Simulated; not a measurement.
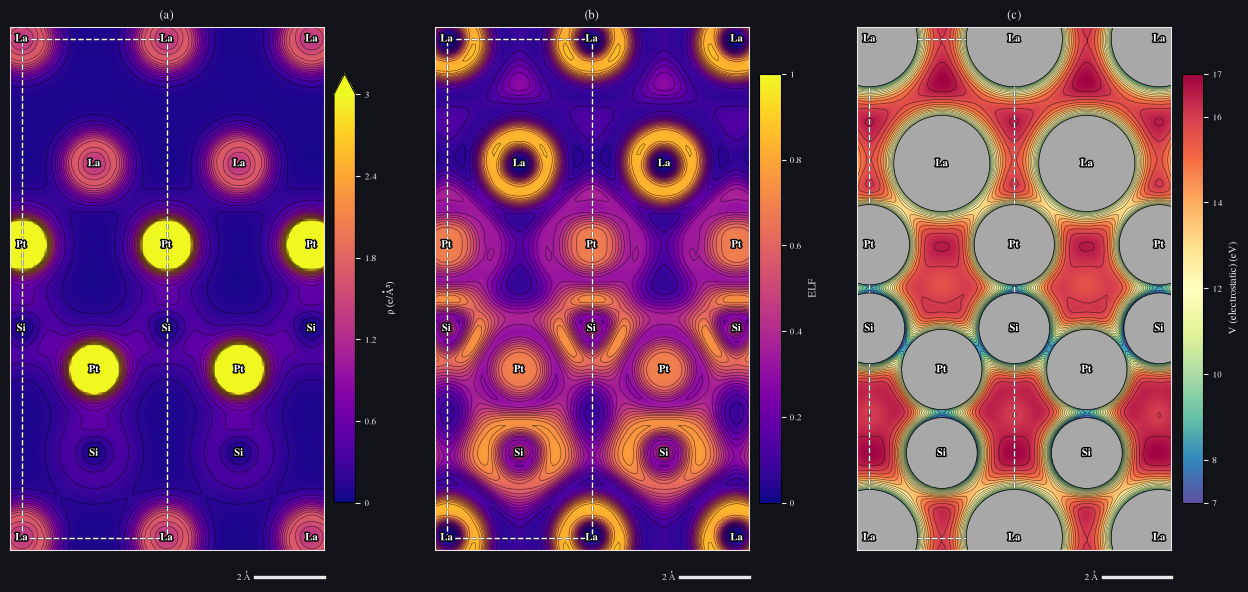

The picture shows: LaSiPt. (a) valence charge density (pseudo); (b) electron localisation function; (c) electrostatic potential (local pseudopotential plus Hartree) felt by an electron on the (010) plane of the conventional cell. Grey discs cover the atomic cores in the potential map.

Space group I4₁md; a cell that goes back to a database of computed crystals (as listed there, or changed since), not necessarily the ambient phase.

These are results of DFT PBE+D3(BJ), scalar-relativistic, plane waves, PAW, not measurements.

```xyz
12
Lattice="4.2261 0.0000 0.0000 0.0000 4.2261 0.0000 0.0000 0.0000 14.5375" Properties=species:S:1:pos:R:3 pbc="T T T"
La    0.0000    0.0000    1.1659
La    2.1131    2.1131    8.4347
La    0.0000    2.1131    4.8003
La    2.1131    0.0000   12.0690
Si    0.0000    0.0000    7.2634
Si    2.1131    2.1131   14.5321
Si    2.1131    0.0000    3.6290
Si    0.0000    2.1131   10.8977
Pt    2.1131    2.1131    2.4302
Pt    0.0000    0.0000    9.6990
Pt    2.1131    0.0000    6.0646
Pt    0.0000    2.1131   13.3334
```

> Read the bonding off the picture.

- Atoms in the plane: La, Si and Pt.
- Si–Pt (2.44 Å): ρ is about 0.59 e/Å³ halfway; the ELF peaks at about 0.75 in the valence shell of Si, 0.9 Å from its nucleus, and is about 0.45 at the midpoint.
- La–Pt (3.18 Å): the density is about 0.21 e/Å³ at the midpoint; the ELF is about 0.20 at the midpoint (no localised pair shows between them).
- Between the atoms the lowest density in this plane is 0.06 e/Å³.
- The features right at La and Pt lie inside the PAW spheres, where the map follows smoothed inner orbitals and isn't to be read closely.
- Outside the cores the potential energy rises away from the atoms and is highest about 2.1 Å from the nearest atoms; its zero is arbitrary.

Timing: the PBE+D3(BJ) cell relaxation behind this (6 atoms in its input) took 2.8 min (wall time) on 4 threads of Intel Xeon at 2.7 GHz, with a peak memory of 1 GiB. Command: `dft run input.yaml --threads 4 --pin off --max-ram 10240MiB --backend cpu --events-out ev --progress --plain --runs-dir out`. The host was shared with other jobs. The program was a development build.
